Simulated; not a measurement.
## BaGaSi (space group P-6m2, No. 187): the states at the Fermi level

The calculation's input:

```yaml
crystal:
  lattice:
    - [4.2378, 0.0, 0.0]
    - [-2.1189, 3.67004245, 0.0]
    - [0.0, 0.0, 5.18213978]
  atoms:
    - { symbol: Ba, position: [0.0, 0.0, 0.0] }
    - { symbol: Ga, position: [0.33333333, 0.66666667, 0.5] }
    - { symbol: Si, position: [0.66666667, 0.33333333, 0.5] }
basis:
  ecutwfc: 420
kpoints:
  mp_grid: { grid: [12, 12, 8] }
hamiltonian:
  xc: pbe
scf:
  occupations: { method: gaussian, width: 0.05 }
output:
  forces: true
  eigenvalues: true
  eigenstates:
    nscf_kmesh: { grid: [30, 30, 22] }
    top_band: c6
    de_dk: true
    localisation: true
  stress: true
checkpoint:
  write: ck
  compress: false
  write_wavefunctions: false
  write_every: 100000
```

Command:

```sh
dft run input.yaml --threads 1 --pin off --max-ram 3072MiB --backend cpu --events-out ev --progress --plain --runs-dir out
```

The calculation used DFT PBE, scalar-relativistic, plane waves, PAW; levels and slopes on a dense k mesh at the converged density. No spin polarisation. Mesh 30×30×22, interpolated with the band slopes. Unrelaxed database geometry. The cell comes from a database of computed structures, not from a measurement.

### 1. The sheets

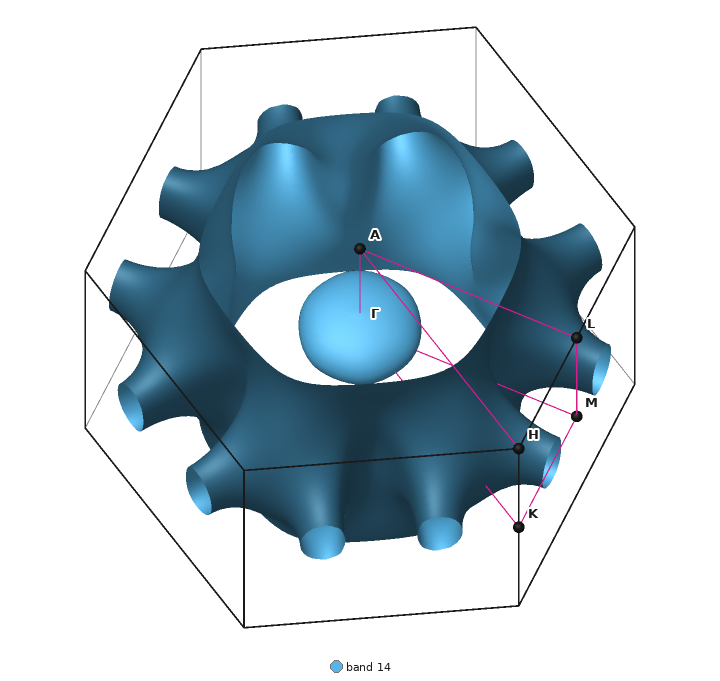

Computed Fermi surface of this crystal. One band crosses. The brighter face of a sheet looks towards empty states.

**Describe the Fermi surface sheet by sheet.**

One band crosses the Fermi level; this is a three-dimensional metal.

Band 14: one electron pocket centred at Γ (0.78 % of the zone) and a multiply connected open sheet, with filled and empty regions both running through the repeated zones in all directions (the band is filled at Γ, K, H, M and L and empty at A).

**How large are the density of states and the plasma frequency?**

The density of states at the Fermi level is 1.4 states/eV per primitive cell. The intraband plasma frequencies along the cartesian axes x, y and z of the cell as given are 3.9, 3.9 and 2.3 eV.

### 2. Weight on the atoms

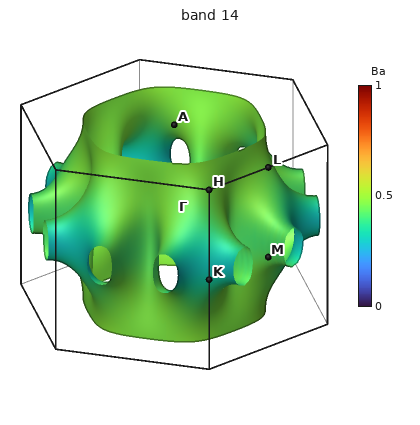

Fermi surface of this crystal, coloured by the weight of the states on Ba (Voronoi cells).

**How much Ba character do the sheets have, and what else?**

Band 14: Ba (45 %), Ga (30 %) and Si (25 %).

### 3. Quantum oscillations

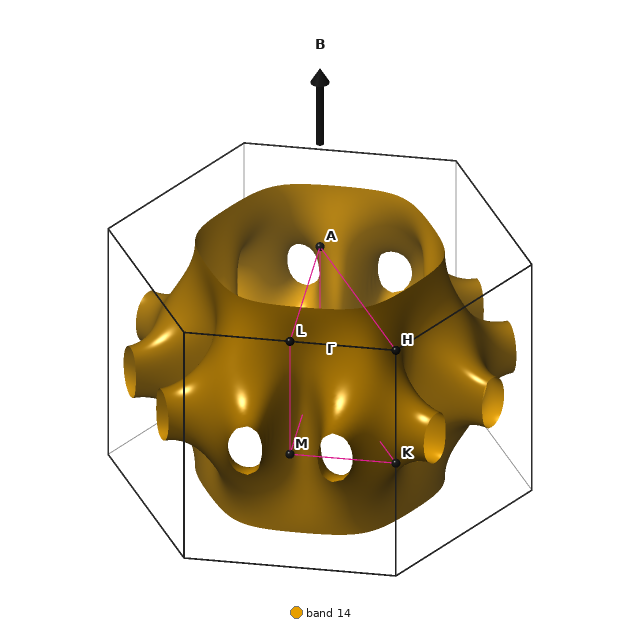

A band of this crystal with a closed pocket at the Fermi level (other bands may have more); the arrow B points along [001]. One band crosses. The brighter face of a sheet looks towards empty states. Conventional cell: a = 4.24 Å, b = 4.24 Å, c = 5.18 Å, α = 90.00°, β = 90.00°, γ = 120.00°.

**Estimate the largest cross-section normal to [001], and the quantum-oscillation frequency for a field along [001], of the pocket of band 14 at Γ.**

The electron pocket of band 14 at Γ: about 0.15 Å⁻², so F = ħA/2πe ≈ 1.5 kT; it holds 0.016 electrons per cell.

### 4. Cuts and bands

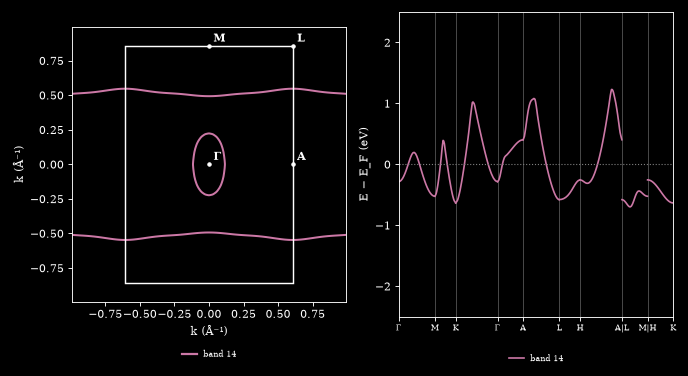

This crystal: cut through the Fermi surface in the plane through Γ, A and M, and the bands that cross the Fermi level.

**For each band, read its level at the labelled points (eV from the Fermi level).**

```
   band      Γ      A      K      H      M      L
band 14  −0.28  +0.40  −0.63  −0.26  −0.52  −0.58
```

Negative values are filled states.

Spin-orbit coupling is left out; with Ba it can split, shift or remove sheets. Necks and pockets thinner than about two mesh steps aren't resolved, so separate pockets may in truth be joined.

Cost: 96 s on 1 thread of AMD EPYC 9R14 (Zen 4), with other jobs on the host, peak memory 1.1 GiB.
